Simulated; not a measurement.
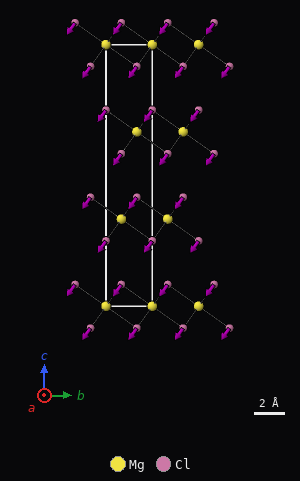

Solid MgCl$_{2}$ (R-3m): the whole Cl sublattice is shifted rigidly, towards the nearest copy of atom 3 (Cl) at 3.592 Å, all else fixed. The picture shows the reference cell. The purple arrows give the direction of positive displacement. Style: ball-and-stick. Shown: the conventional cell (3 times the calculation's cell), repeated 2 × 2 × 1 with one cell outlined, along the a axis. Lengths and directions refer to the drawn axes.

Theory: DFT PBEsol, scalar-relativistic, plane waves, PAW. (plane-wave cutoff 420 eV; k-point mesh 9 × 9 × 9; occupations gaussian; smearing width 0.05 eV; no spin polarisation). Energies (free energies at the smearing named) are counted from the cell as listed in its source, which wasn't relaxed.

```
Mg Cl
1.0
     1.79800    1.03808    5.86300
    -1.79800    1.03808    5.86300
     0.00000   -2.07615    5.86300
Mg Cl
1 2
Direct
  0.00000 0.00000 0.00000
  0.25000 0.25000 0.25000
  0.75000 0.75000 0.75000
```

Q: Predict the energy profile (the displacement: −0.3000, −0.2250, −0.1500, −0.0750, 0.0000, 0.0750, 0.1500, 0.2250, 0.2625, 0.3000 Å).

A:
```tsv
displacement (Å)	energy change (meV/cell)
−0.3000	274.5
−0.2250	153.3
−0.1500	67.7
−0.0750	16.9
0.0000	0.0
0.0750	16.9
0.1500	67.7
0.2250	153.3
0.2625	209.3
0.3000	274.5
```

Points that are alike by symmetry were computed once.

Of the computed points the lowest is at the displacement 0.00 Å, 0.0 meV/cell. At the ends of the scan the energy is 274.5 meV/cell (−0.30 Å) and 274.5 meV/cell (0.30 Å). The curvature at zero is about 6 eV/Å² per cell. The well is symmetric. At the highest point the shortest interatomic distance is 2.34 Å, against 2.54 Å in the reference. The distortion takes the space group from R-3m to Cm.

As a plot (hollow markers are points alike by symmetry):

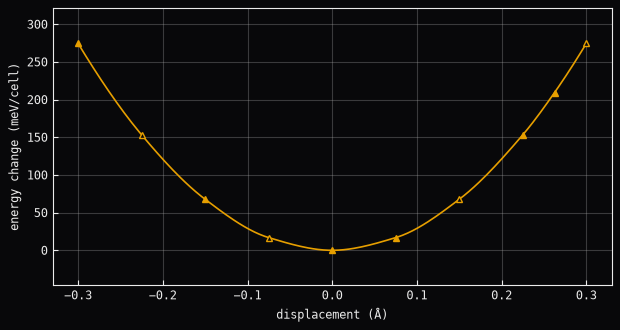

Timing: 6 of the runs behind this (PBEsol single point; inputs of 3 atoms) took 4 to 17 s of wall time each (median 17 s), on one thread (processor not recorded). Launch command: `dft run input.yaml --threads 1 --pin off --max-ram 1228MiB --backend cpu --events-out ev --progress --plain --runs-dir out`. The program was a development build.
